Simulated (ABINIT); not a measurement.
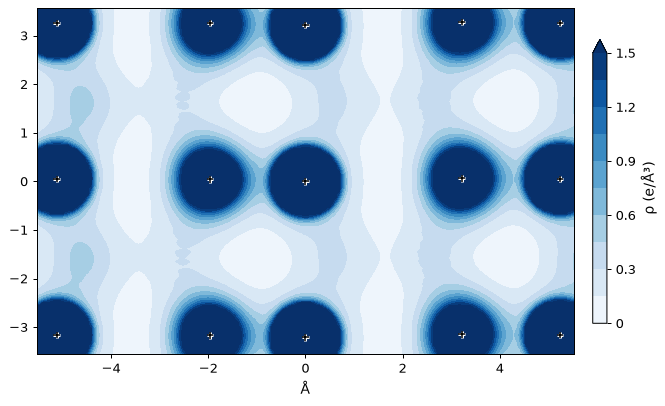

The valence pseudo-density on a plane through atoms (crosses mark nuclei in the plane).

These are results of ABINIT, Kohn-Sham DFT of a periodic cell, PBE, JTH PAW PBE v2.0, not measurements.

Candidates:
A. GaN, a = 3.21 Å, b = 3.21 Å, c = 10.36 Å, α = 90.00°, β = 90.00°, γ = 120.00°. Space group P1; a cell that goes back to a database of computed crystals (as listed there, or changed since), not necessarily the ambient phase; not relaxed (largest force 1.4 eV/Å).
B. Zr (slab), a = 3.19 Å, b = 3.19 Å, c = 24.02 Å, α = 90.00°, β = 90.00°, γ = 90.00°. 
C. Bi, a = 3.96 Å, b = 3.96 Å, c = 3.96 Å, α = 90.00°, β = 90.00°, γ = 90.00°. Space group Im-3m; a cell that goes back to a database of computed crystals (as listed there, or changed since), not necessarily the ambient phase.

Which candidate gave the map?

Answer. Candidate A: GaN on the (11̄0) plane of the conventional cell, which holds Ga and N. Ga–N (1.96 Å): ρ at the midpoint is about 0.69 e/Å³. Ga–N (2.02 Å): ρ is about 0.63 e/Å³ halfway.

Time and hardware: 3 timed runs behind this needed 11 s to 9.3 min of wall time each, on 1 to 4 threads or MPI ranks of Arm Neoverse V1 or Arm Neoverse V2. Launch command of the longest: `mpirun --bind-to none -np 4 abinit run.abi > log 2>&1`. The hosts were shared, so the times are rough.
